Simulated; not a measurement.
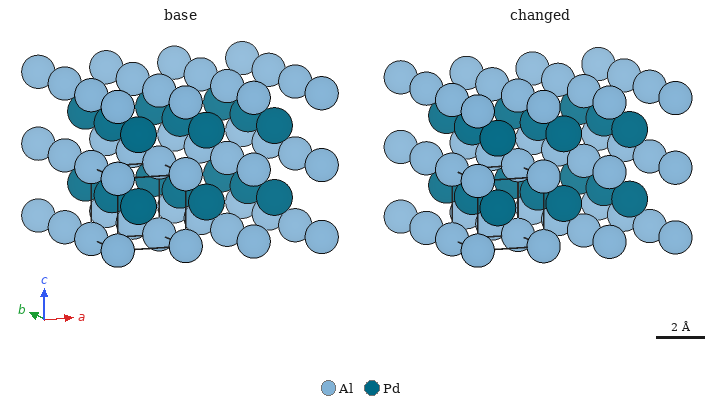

Left: crystalline AlPd (set up in Pm-3m). Right: the same structure after one change, at the same scale. A spheres-only model of the cell of the calculation, repeated 3 × 3 × 2 with one cell outlined, seen slightly off an axis.

All numbers below come from DFT PBEsol, scalar-relativistic, plane waves, PAW. Set-up: plane-wave cutoff 420 eV; k-point mesh 14 × 14 × 14; occupations gaussian; smearing width 0.1 eV; no spin polarisation.

The crystal is put under a hydrostatic pressure of 20 GPa. Cell and atoms are relaxed at that pressure.

Q: What does the change do?

A: Cell: a = b = c 3.043 → 2.949 Å (−3.1 %). Volume −9.0 %. The atoms keep their places relative to the cell (all moves are under 0.005 Å). Among the bonded contacts that change: Al–Pd 2.635 → 2.554 Å. The space group stays Pm-3m (No. 221). It costs 72.3 meV per atom. The pressure goes from 0.0 to 20.0 GPa.

Cost: of two of the runs behind this (inputs of 2 atoms), the shorter needed 8.4 s of wall time and the longer 11 s, on one thread (processor not recorded). Of these: PBEsol cell relaxation, 11 s. The program was a development build.
